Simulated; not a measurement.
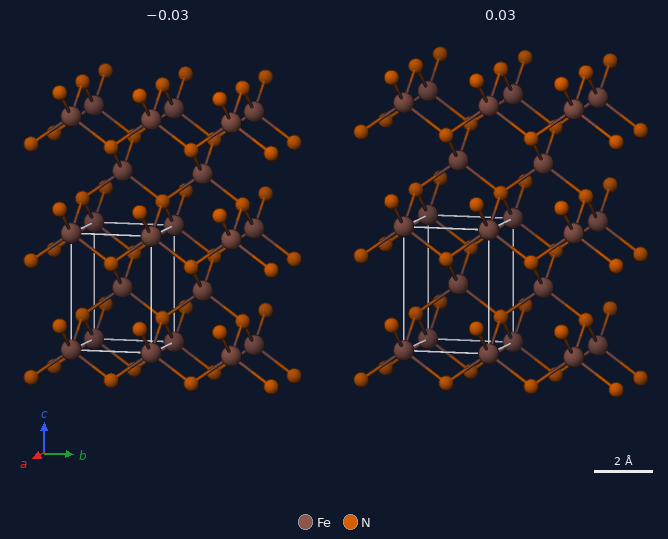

Solid FeN (set up in F-43m), under equal strain along all axes (cell held, atoms fixed by symmetry), with energies (extrapolated to zero smearing) counted from the relaxed crystal, which is the row at zero; the cubic crystal is set up in a tetragonal cell with a = a(cubic)/√2 and c = a(cubic). The picture shows the first and the last member. Style: ball-and-stick. Shown: the cell of the calculation, repeated 1 × 2 × 2 with one cell outlined, slightly off an axis.

Computed with an electronic-structure code: DFT PBE, scalar-relativistic, plane waves, PAW. Set-up: plane-wave cutoff 420 eV; k-point mesh 14 × 14 × 10; occupations gaussian; smearing width 0.1 eV; no spin polarisation.

| strain | energy (meV/atom) | a (Å) | c (Å) |
| --- | --- | --- | --- |
| −0.03 | 71.35 | 2.897 | 4.097 |
| −0.02 | 30.60 | 2.927 | 4.139 |
| −0.01 | ? | ? | ? |
| 0.0 | 0.00 | 2.986 | 4.223 |
| 0.01 | 7.01 | 3.016 | 4.266 |
| 0.02 | 26.99 | 3.046 | 4.308 |
| 0.03 | 58.67 | 3.076 | 4.350 |

Fill in the missing row.

A parabola through three neighbouring rows (−0.03, −0.02, 0.0) gives, with Lagrange weights, (−0.3333)(71.35) + (1.0000)(30.60) + (0.3333)(0.00) = 6.82 meV/atom. The calculation gives 7.36 meV/atom (a = 2.956 Å, c = 4.181 Å). The estimate is 0.54 meV/atom too low. From the first member to the last: Fe–N 1.774 → 1.884 Å.

The whole series:

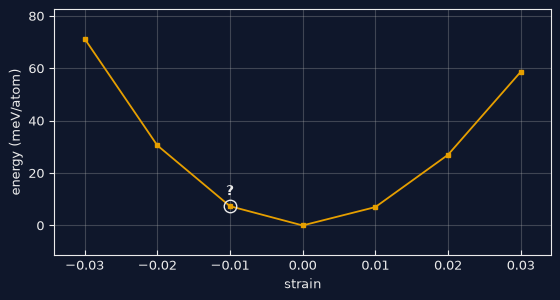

Timing: 7 of the runs behind this (PBE single point; inputs of 4 atoms) needed 18 to 27 s of wall time each (median 23 s), on one thread (processor not recorded). The program was a development build.
